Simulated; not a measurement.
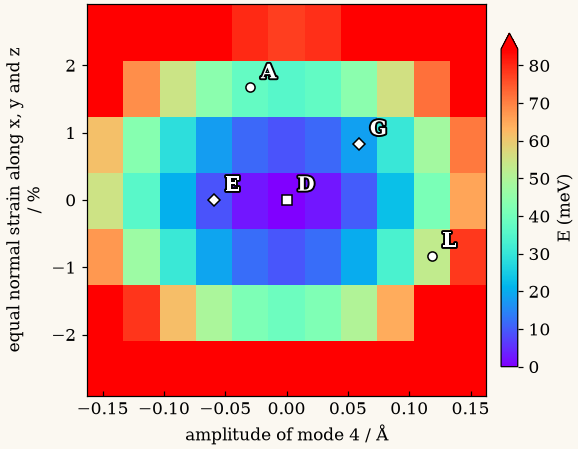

CaAlSiH (P3m1, No. 156; 4 atoms in the cell). The energy is mapped over a normal mode and a strain (zone-centre modes of the 4-atom cell of this scan) (x along [1 0 0], y along [1 2 0], z along [0 0 1] of the conventional cell). Coordinates scanned: (1) amplitude of mode 4 (189 cm⁻¹), largest displacement in the unstrained cell; (2) equal normal strain along x, y and z. Nothing is relaxed (the pattern is fixed in fractional coordinates). The scan uses an 11 × 7 grid. Points are written as (first, second). All energies are given in meV per cell relative to the lowest grid point. The band gap closes in part of the range. Theory: DFT LDA, scalar-relativistic, plane waves, PAW. Settings: cutoff 520 eV, k-mesh 9×9×8 in the order of the run's cell vectors, gaussian smearing 0.03 eV, no spin polarisation.

The picture shows one coloured cell a grid point, one colour for all values above the top of the scale, lettered points.

**Is D the lowest point of the computed grid?**

Yes. D, at (0.000 Å, 0.00 %), has the lowest energy of the grid.

**What kind of point is each of A, D, G, L: minimum, saddle, maximum or slope?**

A: on a slope; D: minimum; G: on a slope; L: on a slope. (In these two coordinates alone; a stationary point may lie a little off the grid point.)

Cost: the run behind this (4 atoms in its input) took 6 min of wall time on one thread of Intel Xeon 6975P-C (Granite Rapids). The command was `dft run input.yaml --threads 1 --pin off --max-ram 2048MiB --backend cpu --events-out ev --progress --plain --runs-dir out`. The host was shared, so the time is rough. The program was a development build.
